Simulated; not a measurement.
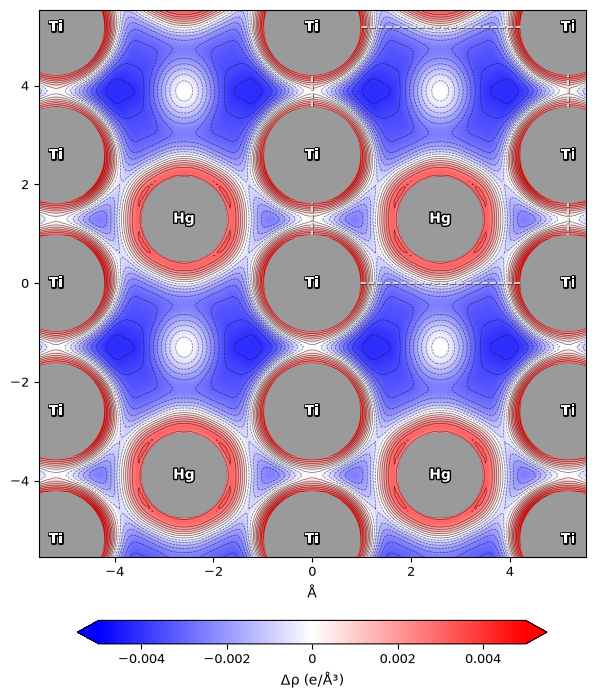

Ti3Hg: difference of two self-consistent densities at the same geometry, ρ(LDA) − ρ(PBEsol), on the (001) plane of the conventional cell. Grey discs cover the cores, where the PAW densities can't be compared. Cores are masked to 1.0 Å (Ti) and 0.9 Å (Hg).

Space group Pm-3n. Spin-orbit coupling, left out here, splits and shifts the levels of such heavy elements, by tenths of an eV up to several eV.

Both runs: unnamed code, scalar-relativistic, plane waves and PAW, same cutoff, k-points and PAW files (made with PBE).

### How does the change of level move the electrons?

Against PBEsol, and outside the masked cores, the largest gain lies at the edge of the masked core of Ti, and the largest loss, 0.004 e/Å³, lies 1.7 Å from a titanium nucleus.
Bader charges are Ti +0.66 and Hg −1.97 e with PBEsol and Ti +0.63 and Hg −1.89 e with LDA. Among metals such charges hang on how the charge between the atoms is shared out.
At this volume the pressure is −5 GPa with PBEsol and −9 GPa with LDA.

Of two timed runs behind this (inputs of 8 atoms), the shorter took 53 s of wall time and the longer 57 s, on 2 threads of Arm Neoverse N1. Launch command: `dft run input.yaml --threads 2 --pin off --max-ram 4096MiB --backend cpu --events-out ev --progress --plain --runs-dir out`. The hosts were shared, and the program was a development build.
